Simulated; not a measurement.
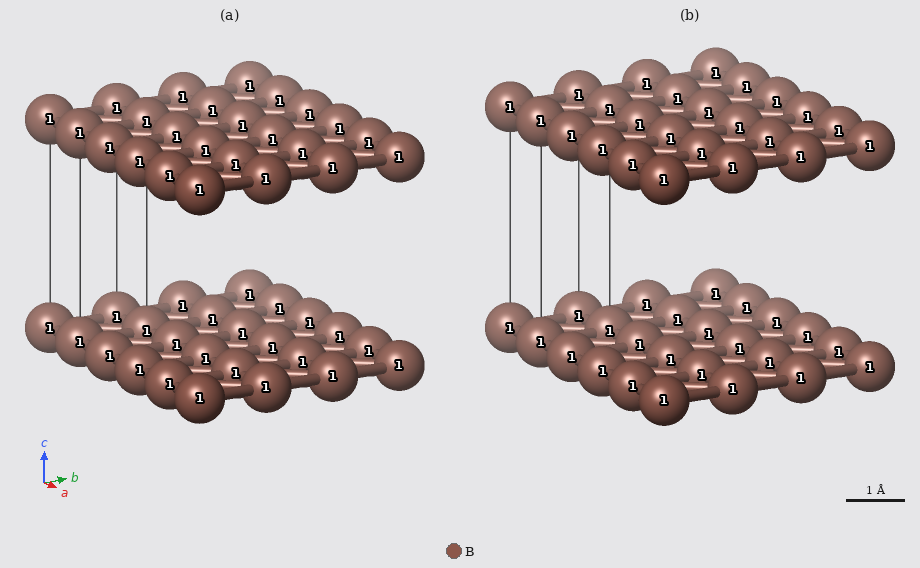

Left: a symmetric starting cell of B. Right: the same structure after one change, at the same scale. A ball-and-stick model of the cell of the calculation, repeated 5 × 3 × 1 with one cell outlined, seen slightly off an axis.

All numbers below come from DFT PBEsol, scalar-relativistic, plane waves, PAW. Set-up: plane-wave cutoff 420 eV; k-point mesh 27 × 27 × 12; occupations gaussian; smearing width 0.1 eV; no spin polarisation.

What distinguishes the right structure from the left one?

The cell is strained by +6.0 % along c and +3.0 % across it (volume +12.4 %), the atoms keeping their fractional coordinates. No relaxation follows. The starting cell wasn't computed here and needn't be at equilibrium, so the pressure needn't be due to the change alone.

And its effect?

Near-neighbour distances before and after: B–B 1.702 → 1.753 Å. The space group stays P6/mmm (No. 191). The pressure is −12.6 GPa (not all of it need come from the change, since the unchanged cell can be under pressure at this level too). The principal stresses (compression positive) are −1.1 GPa along c and −18.3 GPa across it. All forces vanish by symmetry.

The PBEsol single point behind this took 2.1 s (wall time) on one thread (processor not recorded). The program was a development build.
